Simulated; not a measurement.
**GaNi₃: single-point calculation**

GaNi₃ (Pm-3m, 4 atoms in the cell), computed with DFT, PBE, PAW with the program's default frozen-core files, scalar-relativistic, spin-polarised.

The structure derives from a Materials Project entry. Its volume is 1.25 times that of the source entry. It belongs to a series of runs on one base structure; here: volume scaled by 1.25, start moments a quarter as large, PAW files. Figures and captions count atoms from 1; the log counts them from 0 in places.

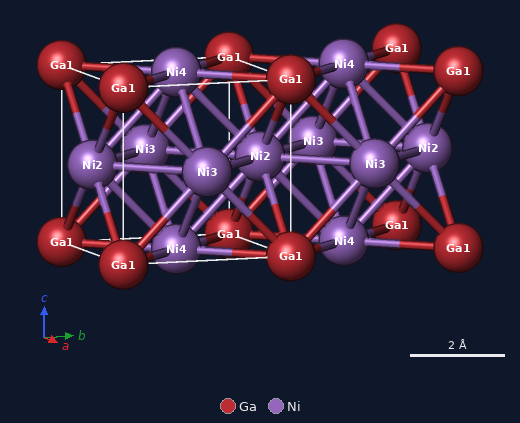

*The structure as given in the input (ball-and-stick view of the cell of the calculation, repeated 1 × 2 × 1, seen slightly off an axis; atoms are numbered from 1 in the order of the input).*

Near neighbours in the crystal (not all of them lie inside the picture): Ga has 12 Ni at 2.69 Å; Ni has 4 Ga at 2.69 Å and 8 Ni at 2.69 Å.

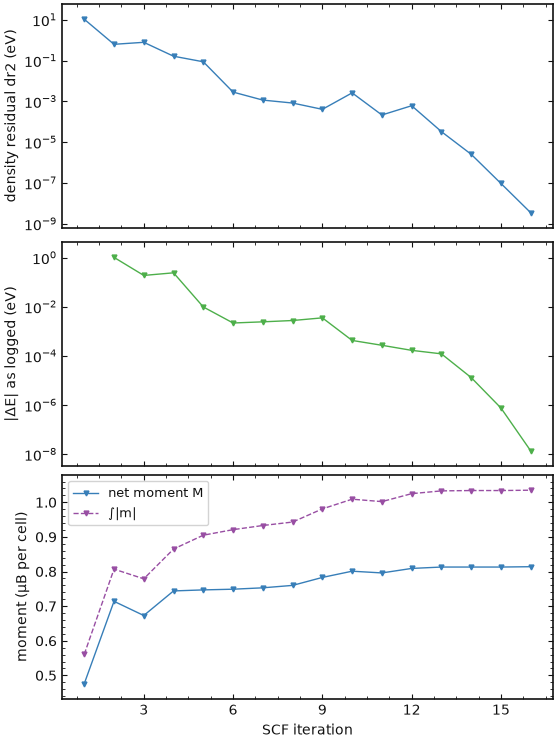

*Convergence of the self-consistent field: density residual dr2, size of the energy change and magnetic moment against the SCF iteration.*

The residual falls unevenly and jumps up by a factor of two or more 2 times on the way down. The net moment goes from 0.5 to 0.8 μB per cell.

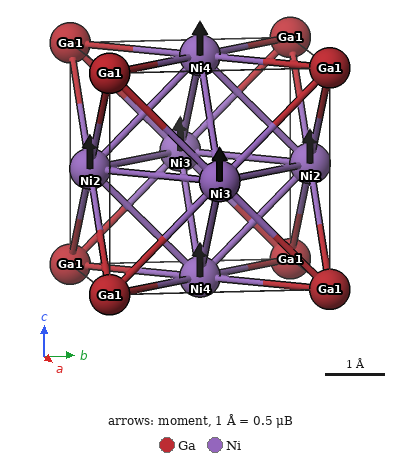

*Magnetic moments of the sites as black arrows (ball-and-stick view of the cell of the calculation, seen slightly off an axis; atoms are numbered from 1 in the order of the input); small moments hardly show. The run is collinear, so the axis drawn is arbitrary.*

Site moments: all 3 Ni atoms (0.30 μB). They are counted near the atoms and needn't add up to the moment of the cell.

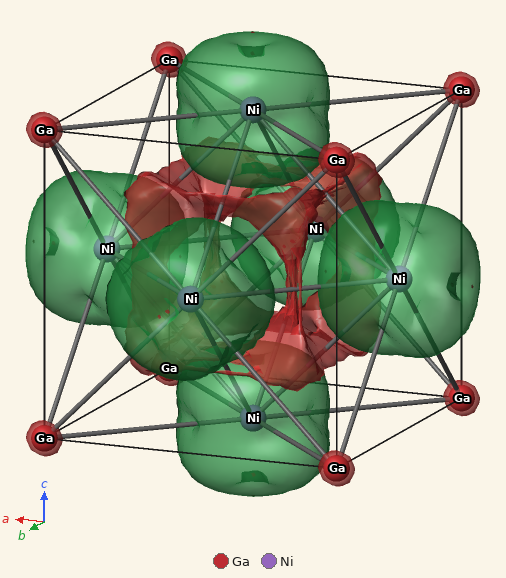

*Isosurfaces of the spin density at +0.004 (green) and −0.004 e/Å³ (red), seen at an oblique angle. Sticks mark near contacts. The outline is the cell set on symmetry axes.*

The cell of the calculation (4 atoms) carries 0.8 μB net. In a PAW calculation such maps are meaningful between the atoms, not at the nuclei.

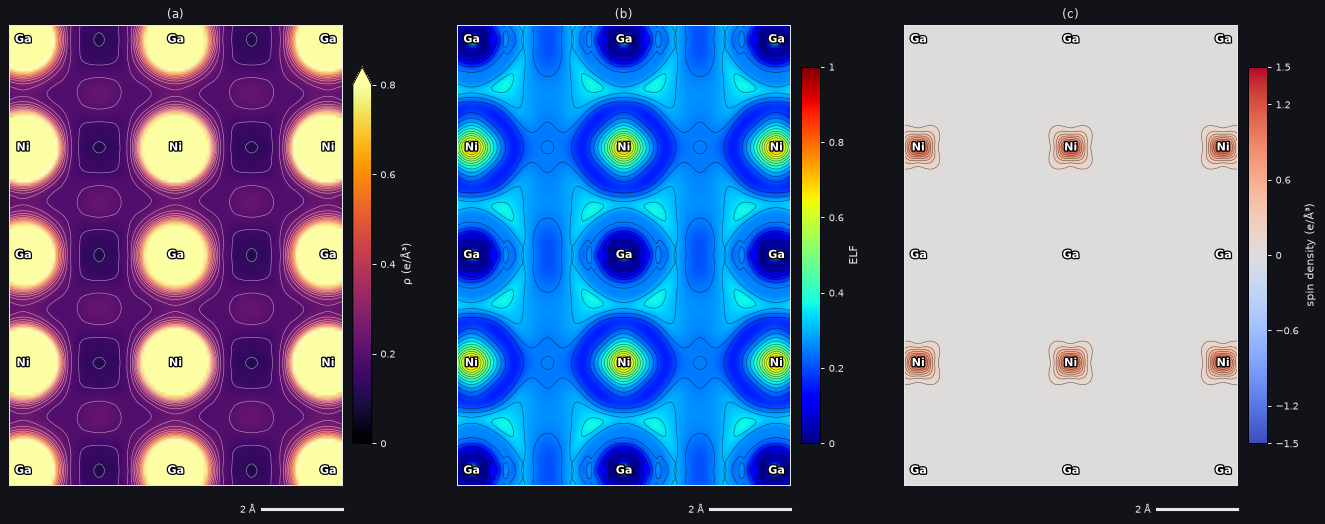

*(a) valence pseudo-density; (b) electron localisation function; (c) magnetisation density (up minus down) on the (110) plane of the conventional cell.*

The plane passes through Ga and Ni nuclei. Ga–Ni (2.69 Å): the density is about 0.24 e/Å³ at the midpoint; the ELF is about 0.30 at the midpoint; no localised pair between them. Away from the nuclei the density in this plane falls to 0.09 e/Å³ at its lowest. The strong features right at Ga and Ni lie inside the PAW spheres (semicore, d or f shells) and say nothing about bonding. The cell of the calculation (4 atoms) carries 0.8 μB net.

The input that produced these results follows, with the program's output.

Input file:
```yaml
crystal:
  lattice:
    - [3.8096205309, 0.0, 0.0]
    - [0.0, 3.8096205309, 0.0]
    - [0.0, 0.0, 3.8096205309]
  atoms:
    - { symbol: Ga, position: [0.0, 0.0, 0.0] }
    - { symbol: Ni, position: [0.5, 0.0, 0.5], spin: 0.375 }
    - { symbol: Ni, position: [0.0, 0.5, 0.5], spin: 0.375 }
    - { symbol: Ni, position: [0.5, 0.5, 0.0], spin: 0.375 }
magnetization:
  spin_polarized: true
kpoints:
  mp_grid: { grid: [8, 8, 8] }
scf:
  occupations: { method: fermi_dirac, width: 0.08 }
  lower_state_search: "off"
hamiltonian:
  xc: pbe
  pseudopotentials: { kind: paw }
output:
  forces: true
  stress: true
  eigenvalues: true
  write_density: true
  write_potential: true
  elf: true
  volumetric_format: npy
```

Run as:
```bash
dft run input.yaml --threads 2 --pin off --max-ram 6144MiB --backend cpu --events-out ev --progress --plain --runs-dir out
```

Log:
```
Engine: dft, aarch64-unknown-linux-gnu
Pseudopotentials: kind: paw
Pseudopotential: Ga, paw, valence charge 13, recommended cutoff 420 eV (normal), Ga.paw
Pseudopotential: Ni, paw, valence charge 18, recommended cutoff 420 eV (normal), Ni.paw
Functional definition: PBE
  parameter kappa = 0.804
  parameter beta = 0.06672455060314922
  exchange = pbe_x(kappa = kappa, mu = beta*pi^2/3)
  correlation = pbe_c(beta = beta)
Crystal: 4 atoms, lattice volume = 55.290 Å³
Basis set: ecut = 420 eV, 1045 PW (Γ), exchange–correlation on 54×54×54 points (8 copies of the dense FFT grid, shifted against one another)
Bands: 41, of which v1, the nominal top of the filled ones, is band 34 counted from 1 (33 counted from 0)
Symmetry: 48 space group operations
Space group: Pm-3m (ITA 221), of the structure as read, at distance tolerance 3.8e-5 Å
Magnetic group: BNS 221.92 (UNI 1594), of the structure as read, at distance tolerance 3.8e-5 Å
k-points: 35 of 512
Non-local potential: Ga, projectors of the file, l = 0: 2, l = 1: 2, l = 2: 3, l = 3: 1
Non-local potential: Ni, projectors of the file, l = 0: 3, l = 1: 2, l = 2: 3, l = 3: 1
PAW form: soft (Blöchl's): semilocal exchange-correlation on the pseudo side does not see the compensation charge
PAW one-centre angular grid: Ga, 590 points (default); XC on 64 Gauss nodes
PAW one-centre angular grid: Ni, 590 points (default); XC on 64 Gauss nodes
Initial density: superposition of atomic densities (chi_scale 0.1, normalization cell)
Starting moments: Σ|m| = 1.125 μB on 3 of 4 sites
Initial wavefunctions: pseudopotential atomic-orbital guess
Functional: x = pbe(κ = 0.804, μ = 0.2195149727645171), c = pbe(β = 0.06672455060314922)
SCF iter   1: F=—  HF=-21304.071939 eV  |F-HF|=—  |Δ(HF+E_count)|=         —  Δρ=9.42e-2 (↑6.04e-2 ↓9.42e-2)  dr2=1.06e1  dr2_m=1.68e-1  M=0.476 μB ∫|m|=0.561 μB  β_m=0.30  ethr=3.10e-3  ⟨swp⟩=6.2  Hψ=9597  notcnv=0  defer=6
preconditioner: auto → Kerker (q_TF=auto, 2.817 Å⁻¹)  [metal: Δε(μ)=0.018 eV  Ē_g=9.826 eV  σ=0.080 eV  W_gap=0.06  n_scr=18 (ndim 8)  ℏωp=32.7 eV  f_vac=0.000  D(μ)=3.87/eV (n_scr^D=32)]
spin=Collinear: Kerker preconditioning applied to the charge; magnetization (m = ρ↑ − ρ↓) channel mixes plain (no charge-response kernel on spin).
SCF iter   2: F=—  HF=-21303.053294 eV  |F-HF|=—  |Δ(HF+E_count)|=    1.02e0  Δρ=1.86e-2 (↑1.84e-2 ↓1.86e-2)  dr2=6.25e-1  dr2_m=1.11e-2  M=0.714 μB ∫|m|=0.807 μB  β_m=0.30  ethr=3.10e-3  ⟨swp⟩=3.9  Hψ=6423  notcnv=0  defer=101
SCF iter   3: F=—  HF=-21302.864981 eV  |F-HF|=—  |Δ(HF+E_count)|=   1.88e-1  Δρ=1.82e-2 (↑1.26e-2 ↓1.82e-2)  dr2=7.83e-1  dr2_m=9.11e-3  M=0.673 μB ∫|m|=0.779 μB  β_m=0.30  ethr=9.33e-4  ⟨swp⟩=2.1  Hψ=4689  notcnv=0  defer=88
SCF iter   4: F=—  HF=-21302.624738 eV  |F-HF|=—  |Δ(HF+E_count)|=   2.40e-1  Δρ=1.19e-2 (↑1.06e-2 ↓1.19e-2)  dr2=1.63e-1  dr2_m=3.35e-3  M=0.744 μB ∫|m|=0.865 μB  β_m=1.00  ethr=9.33e-4  ⟨swp⟩=3.0  Hψ=4764  notcnv=0  defer=88
SCF iter   5: F=—  HF=-21302.634533 eV  |F-HF|=—  |Δ(HF+E_count)|=   9.79e-3  Δρ=8.93e-3 (↑6.86e-3 ↓8.93e-3)  dr2=8.69e-2  dr2_m=7.99e-4  M=0.747 μB ∫|m|=0.905 μB  β_m=1.00  ethr=2.44e-4  ⟨swp⟩=2.1  Hψ=3709  notcnv=0  defer=78
SCF iter   6: F=—  HF=-21302.632351 eV  |F-HF|=—  |Δ(HF+E_count)|=   2.18e-3  Δρ=1.53e-3 (↑1.12e-3 ↓1.53e-3)  dr2=2.84e-3  dr2_m=1.72e-4  M=0.749 μB ∫|m|=0.921 μB  β_m=1.00  ethr=1.30e-4  ⟨swp⟩=2.9  Hψ=4648  notcnv=0  defer=78
SCF iter   7: F=—  HF=-21302.629921 eV  |F-HF|=—  |Δ(HF+E_count)|=   2.43e-3  Δρ=1.63e-3 (↑1.63e-3 ↓1.12e-3)  dr2=1.15e-3  dr2_m=9.26e-5  M=0.753 μB ∫|m|=0.933 μB  β_m=0.30  ethr=4.24e-6  ⟨swp⟩=2.2  Hψ=4135  notcnv=0  defer=78
Mixer restart at iter 7: flushing history
spin-set hold released at iteration 7 (site moments contracting): the magnetisation degrees of freedom join the quasi-Newton model from the next iteration; the mixer history was flushed
SCF iter   8: F=—  HF=-21302.632668 eV  |F-HF|=—  |Δ(HF+E_count)|=   2.75e-3  Δρ=1.59e-3 (↑1.59e-3 ↓7.82e-4)  dr2=8.25e-4  dr2_m=2.34e-4  M=0.760 μB ∫|m|=0.943 μB  β_m=0.56  ethr=1.72e-6  ⟨swp⟩=2.0  Hψ=3726  notcnv=0  defer=78
SCF iter   9: F=—  HF=-21302.636194 eV  |F-HF|=—  |Δ(HF+E_count)|=   3.53e-3  Δρ=1.39e-3 (↑1.39e-3 ↓5.71e-4)  dr2=4.05e-4  dr2_m=4.49e-4  M=0.783 μB ∫|m|=0.981 μB  β_m=0.80  ethr=1.23e-6  ⟨swp⟩=2.0  Hψ=5188  notcnv=0  defer=78
SCF iter  10: F=—  HF=-21302.636619 eV  |F-HF|=—  |Δ(HF+E_count)|=   4.25e-4  Δρ=2.23e-3 (↑6.16e-4 ↓2.23e-3)  dr2=2.60e-3  dr2_m=3.57e-4  M=0.801 μB ∫|m|=1.009 μB  β_m=0.80  ethr=6.04e-7  ⟨swp⟩=2.1  Hψ=4869  notcnv=0  defer=78  recentre
SCF iter  11: F=—  HF=-21302.636349 eV  |F-HF|=—  |Δ(HF+E_count)|=   2.70e-4  Δρ=1.02e-3 (↑1.02e-3 ↓3.25e-4)  dr2=2.14e-4  dr2_m=2.01e-4  M=0.796 μB ∫|m|=1.002 μB  β_m=0.90  ethr=6.04e-7  ⟨swp⟩=2.0  Hψ=5003  notcnv=0  defer=78
SCF iter  12: F=—  HF=-21302.636517 eV  |F-HF|=—  |Δ(HF+E_count)|=   1.68e-4  Δρ=1.01e-3 (↑3.74e-4 ↓1.01e-3)  dr2=6.10e-4  dr2_m=5.60e-5  M=0.809 μB ∫|m|=1.025 μB  β_m=0.74  ethr=3.20e-7  ⟨swp⟩=2.1  Hψ=5063  notcnv=0  defer=78
SCF iter  13: F=—  HF=-21302.636396 eV  |F-HF|=—  |Δ(HF+E_count)|=   1.21e-4  Δρ=2.17e-4 (↑1.07e-4 ↓2.17e-4)  dr2=3.27e-5  dr2_m=1.68e-6  M=0.813 μB ∫|m|=1.033 μB  β_m=0.83  ethr=3.20e-7  ⟨swp⟩=2.0  Hψ=4332  notcnv=0  defer=78
SCF iter  14: F=—  HF=-21302.636382 eV  |F-HF|=—  |Δ(HF+E_count)|=   1.31e-5  Δρ=6.25e-5 (↑2.63e-5 ↓6.25e-5)  dr2=2.53e-6  dr2_m=1.81e-7  M=0.813 μB ∫|m|=1.034 μB  β_m=0.91  ethr=4.89e-8  ⟨swp⟩=2.0  Hψ=4365  notcnv=0  defer=78
iter 15 did not close the SCF: its close was put off for a magnetic moment that had not settled (scf_convergence_deferred on its scf_iter line)
SCF iter  15: F=-21302.636382 eV  HF=-21302.636382 eV  |F-HF|=1.06e-7  |Δ(HF+E_count)|=   7.56e-7  Δρ=1.39e-5 (↑3.19e-6 ↓1.39e-5)  dr2=9.40e-8  dr2_m=1.67e-8  M=0.813 μB ∫|m|=1.034 μB  β_m=0.88  ethr=1.49e-10  ⟨swp⟩=12.3  Hψ=21689  notcnv=0
SCF iter  16: F=-21302.636382 eV  HF=-21302.636382 eV  |F-HF|=3.53e-9  |Δ(HF+E_count)|=   1.36e-8  Δρ=1.83e-6 (↑7.86e-7 ↓1.83e-6)  dr2=3.45e-9  dr2_m=1.98e-10  M=0.814 μB ∫|m|=1.035 μB  ethr=1.40e-10  ⟨swp⟩=6.0  Hψ=17308  notcnv=0
SCF 1 converged in 16 iterations: F = -21302.636382 eV  dr2 = 3.45e-9
  greatest PAW one-centre occupation: 1.001 electrons in one spin orbital (limit 2), on the Ni atom at site 3 (counted from 0), in its partial waves of l = 1
SCF converged after 16 iterations
Magnetization: 0.8136 μB (33.9068 up, 33.0932 down)
Absolute magnetization: 1.0353 μB (∫|ρ↑−ρ↓|, with the PAW one-centre terms)
Spin contamination: 0.0241 ħ² per cell (⟨S²⟩ above its minimum at these occupations)
Per-site moments (μB) at R_I (Å): [(-0.018297095033046634, 1.1111960108480903), (0.30281927789842555, 1.1111960108480903), (0.30281927789842544, 1.1111960108480903), (0.302819277898426, 1.1111960108480903)]
Free energy (F): -21302.636382 eV
Harris-Foulkes:  -21302.636382 eV  (|F-HF|=3.53e-9)
Internal energy: -21302.543148 eV  (E = F + TS)
E sigma→0 (E₀):  -21302.589765 eV
Entropy (-TS):   -0.093233 eV (-23.308 meV/atom)
Fermi energy:    13.376664 eV
--- Per-component energies (eV) ---
  E_band       = -1061.646078
  E_kinetic    = 956.234142
  E_local      = -13207.847099  (includes V_loc(G=0)·N_el)
  E_nonlocal   = 2344.395986
  E_hartree    = 5617.437095
  E_xc         = -317.787130
  E_vxc        = -378.378557  (∫ρ·V_xc dr)
  E_paw        = -6890.831373  (= ΣΔE_a)
  E_vpaw       = -2010.932324  (= ΣTr[D̂ρ^β])
  E_aug_tail   = 0.001710  (compensation charges beyond the density's cutoff)
  E_ewald      = -9804.146480
  E_smearing   = -0.093233  (= −TS)
  E_closure    = 0.000000  (closes the sum)
  Σ components = -21302.636382   (vs F -21302.636382, Δ=0.00e0)
--- Forces (eV/Å), atoms counted from 1 ---
  atom   1  Ga    -0.00000000     0.00000000    -0.00000000
  atom   2  Ni     0.00000000    -0.00000000    -0.00000000
  atom   3  Ni     0.00000000    -0.00000000    -0.00000000
  atom   4  Ni     0.00000000    -0.00000000     0.00000000
  max |Σ_I F_I| component: 9.41e-29 eV/Å
--- Stress (GPa, compression-positive) ---
      -20.928232       0.000000       0.000000
        0.000000     -20.928232       0.000000
        0.000000       0.000000     -20.928232
  P = ⅓ Tr σ = -20.9282 GPa (-209.282 kbar)
--- Band table (eV; the first three rows and the last of 70) ---
  k-point 0 ↑: bands = ["-89.4666", "-89.4557", "-89.4557", "-49.8909", "-49.8909", "-49.8909", "-49.8477", "-49.8477", "-49.8477", "-49.8301", "-49.8301", "-49.8301", "-0.9939", "-0.9939", "-0.9636", "-0.9636", "-0.9636", "4.0707", "9.8998", "10.7907", "10.7907", "10.8983", "10.8983", "10.8983", "12.3411", "12.3411", "12.3411", "12.8851", "12.8851", "13.0863", "13.1889", "13.1889", "13.1889", "14.0336", "14.0336", "14.0336", "17.4702", "19.4645", "19.4645", "23.6901", "23.6901"]
  k-point 1 ↑: bands = ["-89.4663", "-89.4561", "-89.4557", "-49.8897", "-49.8897", "-49.8887", "-49.8481", "-49.8481", "-49.8478", "-49.8324", "-49.8310", "-49.8310", "-0.9925", "-0.9874", "-0.9640", "-0.9640", "-0.9631", "4.2311", "9.9143", "10.6447", "10.8758", "10.9128", "10.9128", "10.9227", "12.2156", "12.2156", "12.3133", "12.7849", "12.8841", "12.9421", "12.9421", "13.0371", "13.1890", "13.3161", "14.5517", "14.5517", "17.8670", "19.5144", "20.3540", "23.0942", "23.1895"]
  k-point 2 ↑: bands = ["-89.4652", "-89.4571", "-89.4557", "-49.8864", "-49.8864", "-49.8825", "-49.8491", "-49.8491", "-49.8479", "-49.8390", "-49.8332", "-49.8332", "-0.9893", "-0.9717", "-0.9650", "-0.9650", "-0.9621", "4.7016", "9.5069", "10.4427", "10.9445", "10.9445", "10.9862", "11.1083", "11.9696", "11.9696", "12.2419", "12.3119", "12.6606", "12.6606", "12.7759", "12.8439", "12.9304", "13.1893", "15.5444", "15.5444", "18.1342", "19.6717", "21.6866", "21.6866", "21.7701"]
  k-point 34 ↓: bands = ["-89.0823", "-89.0823", "-89.0823", "-49.5355", "-49.5355", "-49.5355", "-49.4989", "-49.4838", "-49.4838", "-49.4838", "-49.4222", "-49.4222", "-0.9972", "-0.9972", "-0.9972", "-0.9294", "-0.9294", "7.6715", "10.5935", "10.5935", "10.5935", "11.5894", "11.5894", "11.5894", "12.0750", "12.0750", "12.0750", "12.5925", "12.5925", "12.5925", "12.7864", "12.7864", "13.3851", "13.4859", "13.4859", "13.4859", "14.7088", "16.9747", "16.9747", "16.9747", "29.9910"]
```

File v_z.tsv:
```
# z_ang	v_es[eV]	v_tot_up[eV]	v_tot_dn[eV]
# format = dft-planar-average/11
# xc	pbe
# density_cutoff_ev	1680
# datasets	Ga=:simpson_from_first_knot:soft	Ni=:simpson_from_first_knot:soft
# lattice	3.809620531	0.000000000	0.000000000
# lattice	0.000000000	3.809620531	0.000000000
# lattice	0.000000000	0.000000000	3.809620531
# sites	4
# site	31	0.000000000	0.000000000	0.000000000
# site	28	1.904810265	0.000000000	1.904810265
# site	28	0.000000000	1.904810265	1.904810265
# site	28	1.904810265	1.904810265	0.000000000
0.000000	2.087500e0	-1.053832e1	-1.057768e1
0.141097	2.516409e0	-9.989175e0	-1.001992e1
0.282194	3.774921e0	-8.387717e0	-8.401753e0
0.423291	5.728827e0	-5.922841e0	-5.931463e0
0.564388	8.083923e0	-2.971526e0	-2.998171e0
0.705485	1.040381e1	-9.195474e-2	-1.505194e-1
0.846582	1.213589e1	2.016047e0	1.934014e0
0.987679	1.272197e1	2.661933e0	2.577220e0
1.128776	1.177312e1	1.416143e0	1.351111e0
1.269874	9.441812e0	-1.452613e0	-1.484390e0
1.410971	6.342618e0	-5.162693e0	-5.167296e0
1.552068	3.250051e0	-8.832933e0	-8.827592e0
1.693165	8.402172e-1	-1.171100e1	-1.170849e1
1.834262	-4.581470e-1	-1.327736e1	-1.327982e1
1.975359	-4.581470e-1	-1.327736e1	-1.327982e1
2.116456	8.402172e-1	-1.171100e1	-1.170849e1
2.257553	3.250051e0	-8.832933e0	-8.827592e0
2.398650	6.342618e0	-5.162693e0	-5.167296e0
2.539747	9.441812e0	-1.452613e0	-1.484390e0
2.680844	1.177312e1	1.416143e0	1.351111e0
2.821941	1.272197e1	2.661933e0	2.577220e0
2.963038	1.213589e1	2.016047e0	1.934014e0
3.104135	1.040381e1	-9.195474e-2	-1.505194e-1
3.245232	8.083923e0	-2.971526e0	-2.998171e0
3.386329	5.728827e0	-5.922841e0	-5.931463e0
3.527426	3.774921e0	-8.387717e0	-8.401753e0
3.668523	2.516409e0	-9.989175e0	-1.001992e1
```

Results in brief:

```tsv
quantity	value
outcome	converged
space group (tolerance 0.01 Å)	Pm-3m (221)
electrons treated	67
free energy	−21302.6364 eV
Fermi energy	13.377 eV
net moment of the cell	0.81 μB
integrated absolute moment	1.04 μB
pressure	−20.93 GPa
largest force (length of the vector)	under 0.001 eV/Å
hardware	2 threads of Arm Neoverse V1, 24 GiB of memory available, shared host
wall time	11 s (CPU time 22 s)
peak memory	0.42 GiB
```

The cell is under a tension of 21 GPa at this level, so it is not at its volume of zero pressure.
